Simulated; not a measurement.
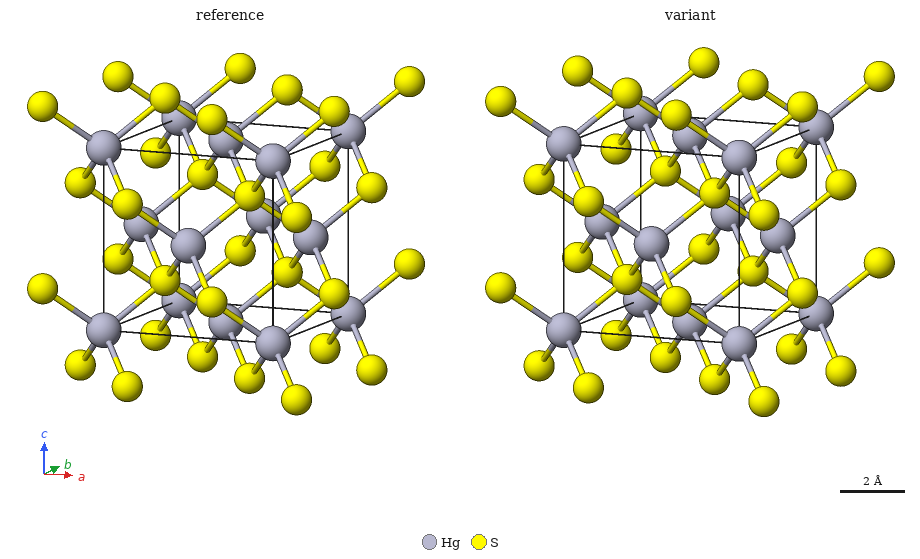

Left: a symmetric starting cell of HgS. Right: the same structure after one change, at the same scale. Style: ball-and-stick. Shown: the conventional cell (4 times the calculation's cell), slightly off an axis. Lengths and directions refer to the drawn axes.

Method: DFT PBE, scalar-relativistic, plane waves, PAW. (plane-wave cutoff 420 eV; k-point mesh 10 × 10 × 10; occupations gaussian; smearing width 0.1 eV; no spin polarisation)

> Which change leads from the left to the right?

The cell is strained by +3.7 % along a and +2.2 % across it (volume +8.3 %), the atoms keeping their fractional coordinates. No relaxation follows. The starting cell wasn't computed here and needn't be at equilibrium, so the pressure needn't be due to the change alone.

> What does the change do?

Some distances before and after: Hg–S 2.537 → 2.605 Å. The space group (tolerance 0.01 Å) goes from F-43m (No. 216) to I-4m2 (No. 119). The pressure is −0.6 GPa (not all of it need come from the change, since the unchanged cell can be under pressure at this level too). The principal stresses (compression positive) are −0.7 GPa along a and −0.5 GPa across it. All forces vanish by symmetry.

The PBE single point behind this (2 atoms in its input) took 15 s on one thread (processor not recorded). The command was `dft run input.yaml --threads 1 --pin off --max-ram 1331MiB --backend cpu --events-out ev --progress --plain --runs-dir out`. The program was a development build.
